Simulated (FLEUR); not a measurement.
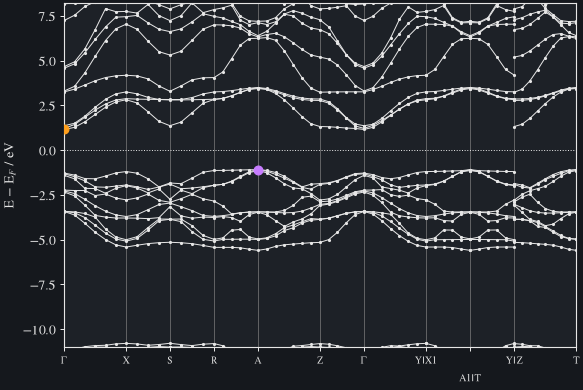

Write a caption that states what the plot shows.

Band structure of BaTiO$_{3}$, space group Amm2 (No. 38), 5 atoms in the primitive cell (a = 3.99 Å, b = 4.02 Å, c = 4.02 Å, α = 89.83°, β = 90.00°, γ = 90.00°). Method: r2SCAN, all-electron, no spin polarisation, no spin-orbit coupling, 7×7×7 k mesh (FLEUR). Energies are counted from the Fermi level. The path has few k points, so lines between them are rough.

The material is gapped. The gap along this path is 2.24 eV and indirect, from the valence-band top at A to the conduction-band bottom at Γ; the smallest direct gap is 2.44 eV, at Γ. At R the top valence band lies only 0.05 eV lower. The top valence level at A is a single band, not degenerate (spin aside). The next level lies only 0.01 eV lower. The top valence band spans 1.0 eV and the lowest conduction band 2.3 eV. The direct gaps are 4.53 eV at T, 4.53 eV at A and 2.44 eV at Γ.

The meta-GGA is that of a development version, with a GGA for the radial functions and cores and without core tails. LDA, GGA and most meta-GGA functionals understate gaps. In reduced coordinates of the cell that was run, X is (0, 0.499, −0.499), S is (0, 0, −0.5), R is (−0.5, 0, −0.5), A is (−0.5, 0.499, −0.499), Z is (−0.5, 0, 0), Y is (0, −0.5, −0.5), X1 is (0, −0.499, −0.501), A1 is (−0.5, −0.499, −0.501) and T is (−0.5, −0.5, −0.5).

A run of the r2SCAN band structure behind this (5 atoms in its input) took 8.7 min of wall time on 4 MPI ranks of Arm Neoverse V1. The command was `inpgen -f crystal.txt -profile fastHighL; mpirun -n 4 fleur_MPI -pe_per_kpt 1; mpirun -n 4 fleur_MPI -pe_per_kpt 1 (bands)`. The host was shared, so the time is rough.
